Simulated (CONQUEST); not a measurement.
## Converge calculation, with input and output: ZnS (part 1 of 2)

System: ZnS (P1, 4 atoms in the cell).
Method: Kohn-Sham DFT of a periodic cell, PBE, PseudoDojo NC PBE, no spin polarisation (CONQUEST 1.3).

The structure derives from an entry of the Crystallography Open Database. It belongs to a series of runs on one base structure; here: l_range = 18.

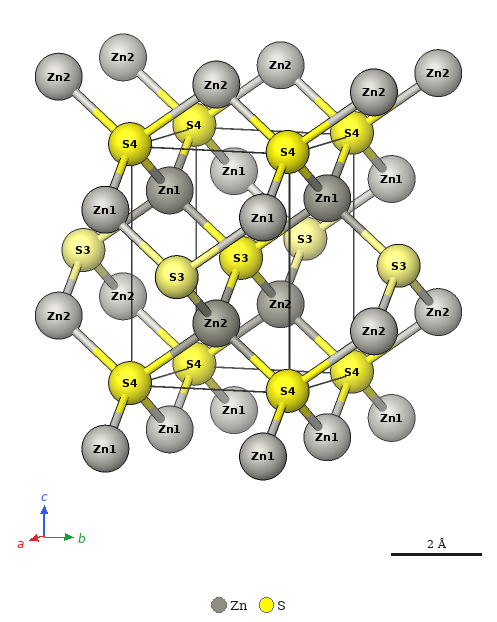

*The input geometry (ball-and-stick view of the cell of the calculation, seen slightly off an axis; neighbours outside the cell are drawn fainter; atoms are numbered from 1 in the order of the input).*

Near neighbours in the crystal (not all of them lie inside the picture): Zn has 4 S at 2.21 to 2.50 Å; S has 4 Zn at 2.21 to 2.50 Å.

Input file:
```
IO.Title ZnS
IO.Coordinates coords.dat
IO.FractionalAtomicCoords T
IO.Iprint 2
IO.Iprint_init 1
General.NumberOfSpecies 2
General.PseudopotentialType hamann
AtomMove.TypeOfRun static
AtomMove.FullStress T
Grid.GridCutoff 120
DM.SolutionMethod ordern
DM.L_range 18
DM.LVariations 60
minE.LTolerance 1e-6
minE.SCTolerance 1e-5
SC.MaxIters 100
IO.AtomChargeOutput T
%block ChemicalSpeciesLabel
1 65.390 Zn
2 32.070 S
%endblock
```

Machine: 1 thread of AMD EPYC (Zen 3), 24 GiB of memory available, shared host.

Launched with:
```bash
OMP_NUM_THREADS=1 Conquest
```

What the program printed:
```
Simulation cell dimensions:     7.2210 a0 x     7.2210 a0 x    10.2121 a0

      Atomic coordinates (a0)
         Atom         X         Y         Z  Species
            1    3.3637    0.1582    7.9000        1
            2    6.9742    3.7687    2.7940        1
            3    3.5755    3.5125    5.1980        2
            4    7.1860    7.1230    0.0920        2
        This calculation includes non-local pseudopotentials,
         with a maximum core radius of      6.25288158

    Job title: ZnS
    Job to be run: static calculation

    Ground state search:
      Support functions represented with PAO basis
      1:1 PAO to SF mapping
      Non-spin-polarised electrons
      Solving for the K matrix using order N with LNV

    Integration grid size:     36 x   36 x   60

    Integration grid spacing:  0.201 a0 x 0.201 a0 x 0.170 a0

    Number of species:  2
    --------------------------------------------------------
    |   #  mass (au)  Charge (e)  SF Rad (a0)  NSF  Label  |
    --------------------------------------------------------
    |   1     65.390      20.000        6.619   10  Zn     |
    |   2     32.070       6.000        6.419    4  S      |
    --------------------------------------------------------
          SCF tolerance:                 0.00001000
          SCF iterations:               100
          O(N) tolerance:                0.00000100
          O(N) iterations:               60

          Density Matrix range  = 18.0000 a0

    The functional used will be GGA PBE96

           radial cut-off to be used is taken to be max PAO cut-off radius for this species:    6.252882

           greatest ang. mom. for making density from PAOs:  2

           radial cut-off to be used is taken to be max PAO cut-off radius for this species:    6.083497

           greatest ang. mom. for making density from PAOs:  1
    Minimum blocs/proc is     1215. Maximum blocs/proc is     1215
    set_atom_dens: In set_atomic_density, electrons :      52.000000000000
    InvS: starting loop
    InvS: Iter:   1   omega:      0.93037 deltaomega:      0.93037 R:      0.18228
    InvS: Iter:   2   omega:      0.86740 deltaomega:     -0.06297 R:      0.17601
    InvS: Iter:   3   omega:      0.75803 deltaomega:     -0.10937 R:      0.16454
    InvS: Iter:   4   omega:      0.58879 deltaomega:     -0.16924 R:      0.14501
    InvS: Iter:   5   omega:      0.37258 deltaomega:     -0.21620 R:      0.11535
    InvS: Iter:   6   omega:      0.17315 deltaomega:     -0.19944 R:      0.07864
    InvS: Iter:   7   omega:      0.06684 deltaomega:     -0.10631 R:      0.04886
    InvS: Iter:   8   omega:      0.03386 deltaomega:     -0.03298 R:      0.03478
    InvS: Iter:   9   omega:      0.01546 deltaomega:     -0.01840 R:      0.02350
    InvS: Iter:  10   omega:      0.00343 deltaomega:     -0.01203 R:      0.01107
    InvS: Iter:  11   omega:      0.00027 deltaomega:     -0.00316 R:      0.00312
    InvS: Iter:  12   omega:      0.00018 deltaomega:     -0.00010 R:      0.00252
    InvS: Iter:  13   omega:      0.00019 deltaomega:      0.00001 R:      0.00259
    InvS: truncation error reached after  13 iterations

    Screened ion int: energy:    -377.008150896246 Ha

    new_SC_potl: Starting.  Tolerance:  0.10000E-04

    PulayMixSC: Starting Pulay mixing, A_up =  0.500 A_dn =  0.500
    PulayMixSC: Spin non-polarised calculation.

    FindDM: tol:    0.0000010000  number of L iterations:    60
    InitMcW: electrons:       52.00 orbitals:       56.00
    InitMcW: SX is           27.993026
    InitMcW: SX/no is         0.999751
    InitMcW: mubar, lambda for spin = 1 are:        -1.220545        3.286901
    McWMin: iteration   1 energy for spin 1      -30.451378 Ha mid-point:         0.054907
    McWMin: rounding error found, spin:   1        0.054907      -30.451378        0.891379      -30.168242
    McWMin: after   2 iterations, energy is       -60.336484 Ha

    earlyDM: starting
    earlyDM: iteration:   1 Energy:       -61.596537 Ha Residual:     0.104499E+03
    earlyDM: dE        -1.825486 Ha linearity:         0.007583
    earlyDM: iteration:   2 Energy:       -63.543314 Ha Residual:     0.634833E+02
    earlyDM: transition to lateDM after   2 iterations
    lateDM:  iteration:   1 Energy:       -63.543314 Ha Residual:     0.363767E+02
    lateDM: R2 is     0.471980E+01
    lateDM: Residual before electron gradient correction:     0.537768E+01
    lateDM: New residual:     0.367713E+01
    lateDM:  iteration:   2 Energy:       -66.907101 Ha Residual:     0.367713E+01
    lateDM: R2 is     0.141593E+01
    lateDM: Residual before electron gradient correction:     0.101550E+01
    lateDM: New residual:     0.303874E+00
    lateDM:  iteration:   3 Energy:       -67.350340 Ha Residual:     0.303874E+00
    lateDM: R2 is     0.628413E+00
    lateDM: Residual before electron gradient correction:     0.912834E+00
    lateDM: New residual:     0.243280E+00
    lateDM:  iteration:   4 Energy:       -67.388478 Ha Residual:     0.243280E+00
    lateDM: R2 is     0.492535E+00
    lateDM: Residual before electron gradient correction:     0.823689E+00
    lateDM: New residual:     0.241432E+00
    lateDM:  iteration:   5 Energy:       -67.479941 Ha Residual:     0.241432E+00
    lateDM: R2 is     0.486382E+00
    lateDM: Residual before electron gradient correction:     0.563040E+00
    lateDM: New residual:     0.231873E+00
    lateDM:  iteration:   6 Energy:       -67.825563 Ha Residual:     0.231873E+00
    lateDM: R2 is     0.462771E+00
    lateDM: Residual before electron gradient correction:     0.459656E+00
    lateDM: New residual:     0.241890E+00
    lateDM:  iteration:   7 Energy:       -68.064569 Ha Residual:     0.241890E+00
    lateDM: R2 is     0.468962E+00
    lateDM: Residual before electron gradient correction:     0.117797E+00
    lateDM: New residual:     0.672613E-01
    lateDM:  iteration:   8 Energy:       -68.456033 Ha Residual:     0.672613E-01
    lateDM: R2 is     0.223468E+00
    lateDM: Residual before electron gradient correction:     0.465417E-01
    lateDM: New residual:     0.243237E-01
    lateDM:  iteration:   9 Energy:       -68.519350 Ha Residual:     0.243237E-01
    lateDM: R2 is     0.141996E+00
    lateDM: Residual before electron gradient correction:     0.375810E-01
    lateDM: New residual:     0.166742E-01
    lateDM:  iteration:  10 Energy:       -68.514262 Ha Residual:     0.166742E-01
    lateDM: R2 is     0.119972E+00
    lateDM: Residual before electron gradient correction:     0.292814E-01
    lateDM: New residual:     0.121750E-01
[... 14 further cycles ...]
    lateDM:  iteration:  25 Energy:       -68.566108 Ha Residual:     0.349782E-04
    lateDM: R2 is     0.554472E-02
    lateDM: Residual before electron gradient correction:     0.145974E-03
    lateDM: New residual:     0.232114E-04
    lateDM:  iteration:  26 Energy:       -68.566138 Ha Residual:     0.232114E-04
    lateDM: R2 is     0.441330E-02
    lateDM: Residual before electron gradient correction:     0.125660E-03
    lateDM: New residual:     0.166728E-04
    lateDM:  iteration:  27 Energy:       -68.566157 Ha Residual:     0.166728E-04
    lateDM: R2 is     0.375412E-02
    lateDM: Residual before electron gradient correction:     0.104950E-03
    lateDM: New residual:     0.106342E-04
    lateDM:  iteration:  28 Energy:       -68.566176 Ha Residual:     0.106342E-04
    lateDM: R2 is     0.307326E-02
    lateDM: Residual before electron gradient correction:     0.935059E-04
    lateDM: New residual:     0.746790E-05
    lateDM:  iteration:  29 Energy:       -68.566185 Ha Residual:     0.746790E-05
    lateDM: R2 is     0.254055E-02
    lateDM: Residual before electron gradient correction:     0.856347E-04
    lateDM: New residual:     0.551195E-05
    lateDM:  iteration:  30 Energy:       -68.566191 Ha Residual:     0.551195E-05
    lateDM: R2 is     0.217041E-02
    lateDM: Residual before electron gradient correction:     0.779186E-04
    lateDM: New residual:     0.390543E-05
    lateDM:  iteration:  31 Energy:       -68.566197 Ha Residual:     0.390543E-05
    lateDM: R2 is     0.183596E-02
    lateDM: Residual before electron gradient correction:     0.706084E-04
    lateDM: New residual:     0.256545E-05
    lateDM:  iteration:  32 Energy:       -68.566202 Ha Residual:     0.256545E-05
    lateDM: R2 is     0.148191E-02
    lateDM: Residual before electron gradient correction:     0.661006E-04
    lateDM: New residual:     0.181085E-05
    lateDM:  iteration:  33 Energy:       -68.566205 Ha Residual:     0.181085E-05
    lateDM: R2 is     0.124922E-02
    lateDM: Residual before electron gradient correction:     0.623998E-04
    lateDM: New residual:     0.120545E-05
    lateDM:  iteration:  34 Energy:       -68.566207 Ha Residual:     0.120545E-05
    lateDM: R2 is     0.101380E-02
    lateDM: Residual before electron gradient correction:     0.603451E-04
    lateDM: New residual:     0.876897E-06

    lateDM: reached residual of     0.876897E-06 after  34 iterations

          Harris-Foulkes Energy            :      -440.112611763218524 Ha
          (TS=0 as O(N) or entropic contribution is negligible)
          DFT Total Energy                 :      -439.945496537353620 Ha
          Total number of electrons        :        51.999999999999922
    PulayMixSC: Pulay iteration     1 residual:              0.31717E-02

    FindDM: tol:    0.0000010000  number of L iterations:    60

    earlyDM: starting
    earlyDM: iteration:   1 Energy:       -70.112052 Ha Residual:     0.355791E-02
    earlyDM: dE        -0.000156 Ha linearity:         0.010164
    earlyDM: iteration:   2 Energy:       -70.112208 Ha Residual:     0.351986E-02
    earlyDM: transition to lateDM after   2 iterations
    lateDM:  iteration:   1 Energy:       -70.112208 Ha Residual:     0.348548E-02
    lateDM: R2 is     0.587162E-01
    lateDM: Residual before electron gradient correction:     0.117595E-02
    lateDM: New residual:     0.108912E-02
    lateDM:  iteration:   2 Energy:       -70.124991 Ha Residual:     0.108912E-02
    lateDM: R2 is     0.260338E-01
    lateDM: Residual before electron gradient correction:     0.706369E-03
    lateDM: New residual:     0.612179E-03
    lateDM:  iteration:   3 Energy:       -70.126222 Ha Residual:     0.612179E-03
    lateDM: R2 is     0.253266E-01
    lateDM: Residual before electron gradient correction:     0.407284E-03
    lateDM: New residual:     0.314433E-03
    lateDM:  iteration:   4 Energy:       -70.126816 Ha Residual:     0.314433E-03
    lateDM: R2 is     0.166156E-01
    lateDM: Residual before electron gradient correction:     0.299993E-03
    lateDM: New residual:     0.218283E-03
    lateDM:  iteration:   5 Energy:       -70.127003 Ha Residual:     0.218283E-03
    lateDM: R2 is     0.136298E-01
    lateDM: Residual before electron gradient correction:     0.232041E-03
    lateDM: New residual:     0.162462E-03
    lateDM:  iteration:   6 Energy:       -70.127247 Ha Residual:     0.162462E-03
    lateDM: R2 is     0.123917E-01
    lateDM: Residual before electron gradient correction:     0.172094E-03
    lateDM: New residual:     0.102612E-03
    lateDM:  iteration:   7 Energy:       -70.127494 Ha Residual:     0.102612E-03
    lateDM: R2 is     0.969434E-02
    lateDM: Residual before electron gradient correction:     0.148222E-03
    lateDM: New residual:     0.743374E-04
    lateDM:  iteration:   8 Energy:       -70.127604 Ha Residual:     0.743374E-04
    lateDM: R2 is     0.793450E-02
    lateDM: Residual before electron gradient correction:     0.132044E-03
    lateDM: New residual:     0.530472E-04
    lateDM:  iteration:   9 Energy:       -70.127700 Ha Residual:     0.530472E-04
    lateDM: R2 is     0.672513E-02
    lateDM: Residual before electron gradient correction:     0.119259E-03
    lateDM: New residual:     0.344874E-04
    lateDM:  iteration:  10 Energy:       -70.127780 Ha Residual:     0.344874E-04
    lateDM: R2 is     0.523690E-02
    lateDM: Residual before electron gradient correction:     0.108680E-03
    lateDM: New residual:     0.186091E-04
    lateDM:  iteration:  11 Energy:       -70.127836 Ha Residual:     0.186091E-04
    lateDM: R2 is     0.411769E-02
    lateDM: Residual before electron gradient correction:     0.105237E-03
    lateDM: New residual:     0.128590E-04
    lateDM:  iteration:  12 Energy:       -70.127853 Ha Residual:     0.128590E-04
    lateDM: R2 is     0.335917E-02
    lateDM: Residual before electron gradient correction:     0.102900E-03
    lateDM: New residual:     0.902680E-05
    lateDM:  iteration:  13 Energy:       -70.127866 Ha Residual:     0.902680E-05
    lateDM: R2 is     0.274404E-02
    lateDM: Residual before electron gradient correction:     0.101364E-03
    lateDM: New residual:     0.628075E-05
    lateDM:  iteration:  14 Energy:       -70.127876 Ha Residual:     0.628075E-05
    lateDM: R2 is     0.226665E-02
    lateDM: Residual before electron gradient correction:     0.101263E-03
    lateDM: New residual:     0.411045E-05
    lateDM:  iteration:  15 Energy:       -70.127885 Ha Residual:     0.411045E-05
```
